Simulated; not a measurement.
Consider SiW3.

Input file:

```
crystal:
  lattice:
    - [0.0, -5.2075323816, 0.0]
    - [-5.2075323816, 0.0, 0.0]
    - [0.0, 0.0, -5.2075323816]
  atoms:
    - { symbol: Si, position: [0.0, 0.0, 0.0] }
    - { symbol: Si, position: [0.5, 0.5, 0.5] }
    - { symbol: W, position: [0.5, 0.5, 0.0] }
    - { symbol: W, position: [1.0, 1.0, 0.5] }
    - { symbol: W, position: [0.5, 0.0, 0.0] }
    - { symbol: W, position: [0.0, 0.5, 0.5] }
    - { symbol: W, position: [0.0, 0.5, 0.0] }
    - { symbol: W, position: [0.5, 0.0, 0.5] }
basis:
  ecutwfc: 420
kpoints:
  mp_grid: { grid: [10, 10, 10] }
hamiltonian:
  xc: pbe
scf:
  occupations: { method: gaussian, width: 0.15 }
output:
  forces: true
  stress: true
  eigenvalues: true
  write_density: true
  write_potential: true
  elf: true
  volumetric_format: npy
```

Command:

```sh
dft run input.yaml --threads 2 --pin off --max-ram 5120MiB --backend cpu --events-out ev --progress --plain --runs-dir out
```

Below, planes, directions and counts refer to the conventional cell (a = 5.21 Å, b = 5.21 Å, c = 5.21 Å, α = 90.00°, β = 90.00°, γ = 90.00°).

Space group Im-3m; a cell that goes back to a database of computed crystals (as listed there, or changed since), not necessarily the ambient phase.

These are results of an electronic-structure code, DFT PBE, scalar-relativistic, plane waves, PAW, not measurements.

### What can the converged valence pseudo-density and electron localisation function tell about the bonding?

Si–W (2.60 Å): ρ at the midpoint is about 0.41 e/Å³; the ELF peaks at about 0.75 in the valence shell of Si, 0.9 Å from its nucleus, and is about 0.45 at the midpoint.
W–W (2.60 Å): ρ is about 0.55 e/Å³ halfway; the ELF is about 0.45 at the midpoint.

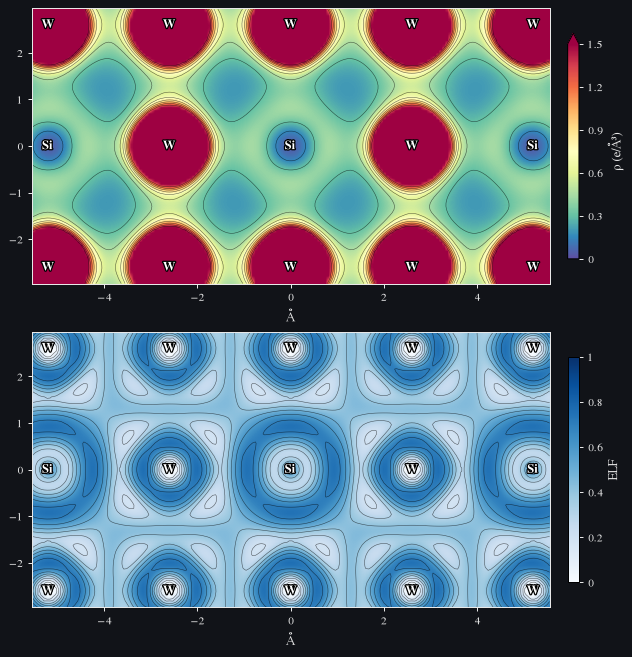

Computed valence pseudo-density and electron localisation function on the (100) plane of the conventional cell, in this order. 

In a PAW calculation such maps are meaningful between the atoms, not at the nuclei.

The PBE single point behind this (8 atoms in its input) needed 13 s (wall time) on 2 threads of Arm Neoverse V2, with a peak memory of 0.6 GiB. The host was shared, so the time is rough. The program was a development build.
